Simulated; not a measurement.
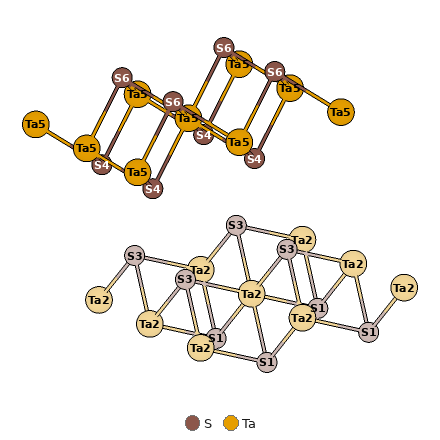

The system is a bilayer of two TaS₂ sheets (1T type), the upper one turned by 180 degrees about the normal (6 atoms in the cell); the picture shows the structure at the first grid point; the lower layer is drawn fainter. The upper layer of a bilayer is slid over the lower one; relaxed at each slide: the heights of all atoms; the origin of the map has S4 above S3. Places are given modulo a cell vector. The map is drawn in real space over the plane of the slide. The scan uses a 6 × 6 grid; 7 points were computed and 29 follow by symmetry. Energies are in mJ/m², from the lowest grid point. Theory: DFT PBE+D3(BJ), scalar-relativistic, plane waves, PAW. Settings: cutoff 420 eV, k-mesh 12×12×1, gaussian smearing 0.1 eV, no spin polarisation.

Its coordinates:

```
CELL_PARAMETERS angstrom
3.34353 0.00000 0.00000
-1.67177 2.89559 0.00000
0.00000 0.00000 23.67024
ATOMIC_POSITIONS crystal
S 0.66668 0.33334 0.19011
Ta 0.00000 0.00000 0.25540
S 0.33334 0.66667 0.32027
S 0.33334 0.66667 0.45925
Ta 0.00001 0.00001 0.52412
S 0.66668 0.33334 0.58940
```

Range: slide of the upper layer along the first cell vector from 0.000 to 0.833; slide of the upper layer along the second cell vector from 0.000 to 0.833.

Predict the map.

Answer. The lowest grid point is at (2/6, 4/6) of the cell vectors; the map holds 2 wells of about this depth. The highest grid point, (0/6, 0/6) of the cell vectors, lies 141 mJ/m² above the lowest. On the interpolated surface the easiest way out of the lowest well to a well of about the same depth near (4/6, 2/6) of the cell vectors passes a barrier of about 26 mJ/m². Facing atoms of the upper layer at the lowest point: S above S of a deeper plane, the Ta behind them above S; at the highest: S above S, the Ta behind them above Ta. The relaxed distance between the facing planes is 2.82 Å at the lowest and 3.29 Å at the highest point.

```csv
"second ↓, first →",0/6,1/6,2/6,3/6,4/6,5/6
5/6,122,85,27,27,85,122
4/6,68,27,0,27,68,85
3/6,26,27,27,26,27,27
2/6,68,85,68,27,0,27
1/6,122,122,85,27,27,85
0/6,141,122,68,26,68,122
```

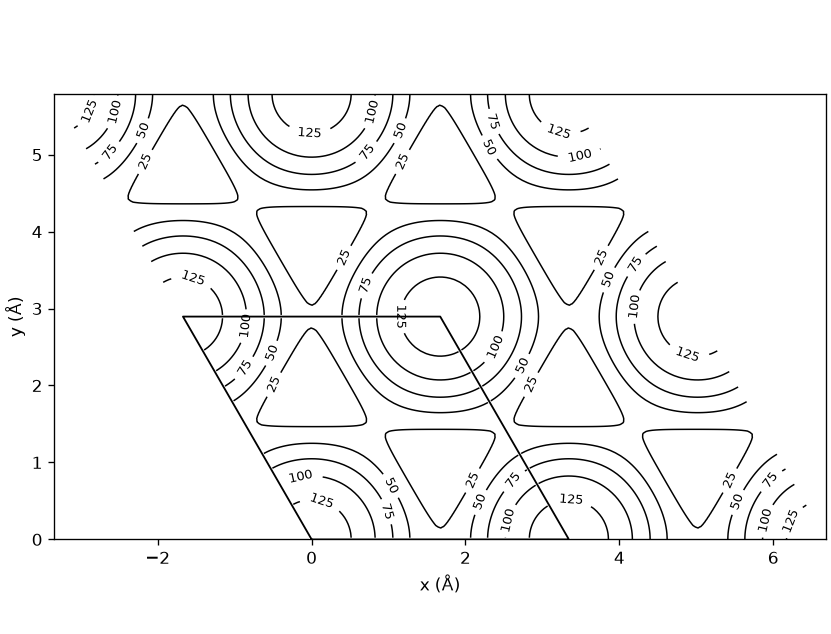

In the figure: contour lines labelled in mJ/m², the outline of one cell of the 2 × 2 shown. Between grid points the surface is interpolated.

Each point was launched as `dft run input.yaml --threads 1 --pin off --max-ram 3072MiB --backend cpu --events-out ev --progress --plain --runs-dir out`. Time for the 7 points that were run: 13 min on 1 thread of Intel(R) Xeon(R) Platinum 8375C CPU @ 2.90GHz (Ice Lake) (shared host).
